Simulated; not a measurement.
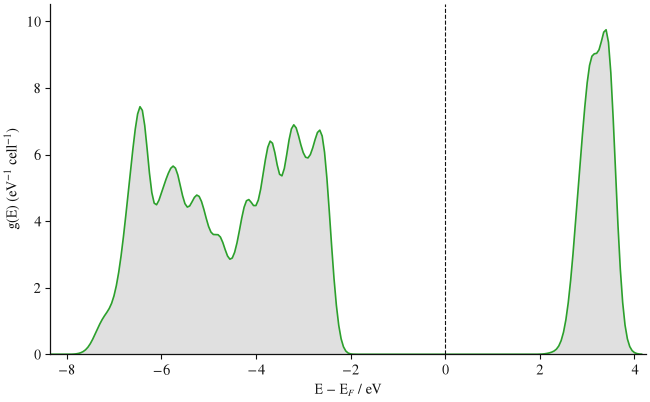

Density of states of ZrO₂, space group P4_2/nmc, 6 atoms in the cell. Computed with an electronic-structure code: DFT, r2SCAN+rVV10, plane waves, PAW, no spin polarisation, 8×8×6 k mesh, 500 eV cutoff, Fermi-Dirac smearing of 0.03 eV. Energies are counted from the Fermi level. The curve is built from the levels of the k mesh with Gaussians 0.3 eV wide, which also blur the band edges.

There is a gap; over the k points computed it is 4.60 eV (indirect; the smallest direct gap is 4.70 eV). The upper group of valence states starts about 5.3 eV under the valence-band top (which lies at −2.3 eV on this axis), with a gap beneath it; it holds about 24 electrons a cell.

The r2SCAN+rVV10 single point behind this (6 atoms in its input) took 11 s (wall time) on 2 threads of Arm Neoverse V2, with a peak memory of 0.59 GiB. The host was shared, and the program was a development build.
